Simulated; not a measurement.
System: Ir (space group P6_3/mmc).

Calculation: plane-wave DFT, no spin polarisation; energies at scaled volumes of the given cell, shape and fractions fixed, counted from the fit's minimum, third-order Birch-Murnaghan fit. All runs: no spin polarisation.

k mesh 6×6×4; occupations Fermi–Dirac; smearing width 0.05 eV; potentials built-in PAW; wave cutoff 420 eV; density cutoff 1680 eV.

What does the calculation give for the pressure against volume, with one curve for each functional? The cases: PBE0; HSE06.

The fitted equilibrium volumes, smallest first, are HSE06 14.020, PBE0 14.021 Å³/atom. The fitted bulk moduli, smallest first, are HSE06 398.0, PBE0 400.3 GPa. For PBE0, the pressure falls from 8.23 GPa at volume 13.75 Å³/atom to −31.13 GPa at 15.50 Å³/atom, and changes sign near 14.02 Å³/atom. For HSE06, the pressure falls from 8.16 GPa at volume 13.75 Å³/atom to −30.93 GPa at 15.50 Å³/atom, and changes sign near 14.02 Å³/atom.

PBE0:
```json
{"volume (Å³/atom)": "13.75", "pressure (GPa)": "8.23"}
{"volume (Å³/atom)": "14.04", "pressure (GPa)": "-0.58"}
{"volume (Å³/atom)": "14.33", "pressure (GPa)": "-8.35"}
{"volume (Å³/atom)": "14.63", "pressure (GPa)": "-15.19"}
{"volume (Å³/atom)": "14.92", "pressure (GPa)": "-21.21"}
{"volume (Å³/atom)": "15.21", "pressure (GPa)": "-26.50"}
{"volume (Å³/atom)": "15.50", "pressure (GPa)": "-31.13"}
```

HSE06:
```json
{"volume (Å³/atom)": "13.75", "pressure (GPa)": "8.16"}
{"volume (Å³/atom)": "14.04", "pressure (GPa)": "-0.60"}
{"volume (Å³/atom)": "14.33", "pressure (GPa)": "-8.32"}
{"volume (Å³/atom)": "14.63", "pressure (GPa)": "-15.12"}
{"volume (Å³/atom)": "14.92", "pressure (GPa)": "-21.09"}
{"volume (Å³/atom)": "15.21", "pressure (GPa)": "-26.34"}
{"volume (Å³/atom)": "15.50", "pressure (GPa)": "-30.93"}
```

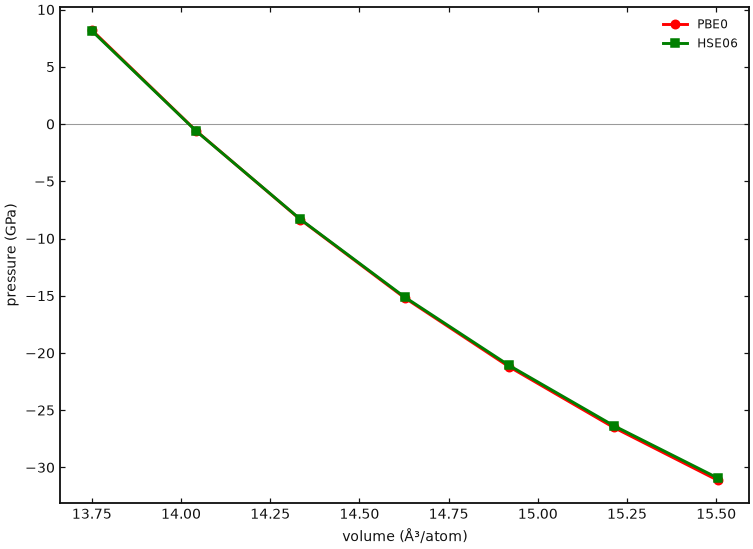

Limits of the calculation: coarse k mesh; the atomic fractions, and in a volume scan the shape, are frozen while scaling, which makes layered, chain and framework solids too stiff.

Wall-clock times with 2 atoms in the input: PBE0 single point (7 runs), 6.7 to 7.8 s each on 2 threads; HSE06 single point (7 runs), 8.7 to 15 s each on one NVIDIA H100 GPU, with 2 threads; PBE0 equation of state, 50 s on 2 threads; HSE06 equation of state, 73 s on 2 threads. They ran on 2 threads of AMD EPYC 7R13 (Zen 3) or AMD EPYC 9R45 (Zen 5), plus one NVIDIA H100 GPU for 7 of the runs. This isn't a like-for-like benchmark. The hosts were shared, and the program was a development build.
